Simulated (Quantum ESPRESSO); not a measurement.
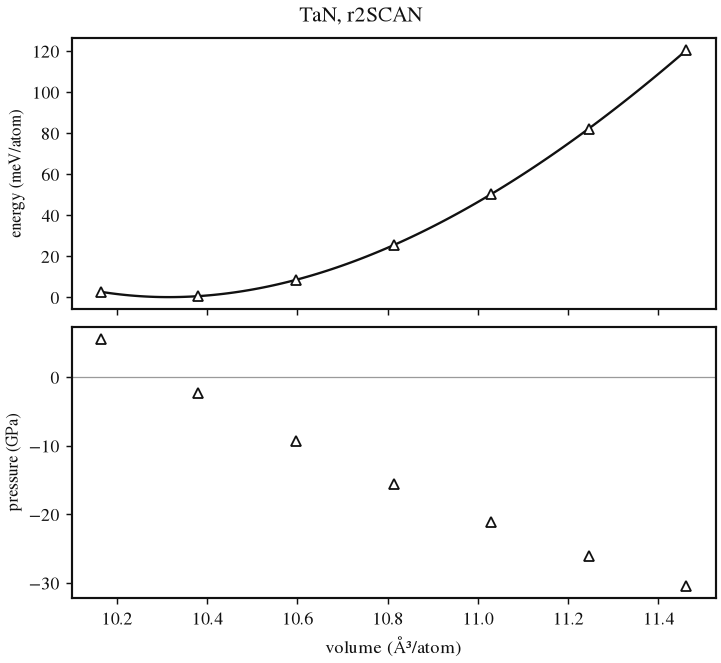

The figure shows the energy and pressure against volume for TaN, space group Fm-3m (No. 225).

Cell as given: a = 3.127 Å, b = 3.127 Å, c = 3.127 Å, α = 60.00°, β = 60.00°, γ = 60.00°; 2 atoms.

Computed with Quantum ESPRESSO 7.5: plane-wave DFT, no spin polarisation; energies at scaled volumes of the given cell, shape and fractions fixed, counted from the fit's minimum, third-order Birch-Murnaghan fit. Level: r2SCAN.

- k mesh: 6×6×6
- occupations: Fermi–Dirac
- smearing width: 0.05 eV
- potentials: SG15 PBE 1.2
- wave cutoff: 1197 eV
- density cutoff: 4789 eV

Give the values behind the plot as a table.

| volume (Å³/atom) | energy (meV/atom) | pressure (GPa) |
| --- | --- | --- |
| 10.16 | 3 | 5.54 |
| 10.38 | 0 | −2.33 |
| 10.60 | 8 | −9.35 |
| 10.81 | 25 | −15.60 |
| 11.03 | 50 | −21.17 |
| 11.25 | 82 | −26.10 |
| 11.46 | 120 | −30.48 |

Caveats: potentials made for another functional.

The r2SCAN equation of state behind this (2 atoms in its input) took 18 min (wall time) on 4 MPI ranks of AMD EPYC 7571. The command was `OMP_NUM_THREADS=1 mpirun -n 4 pw.x -nk 4 -in pw.in > pw.out`. The host was shared, so the time is rough.
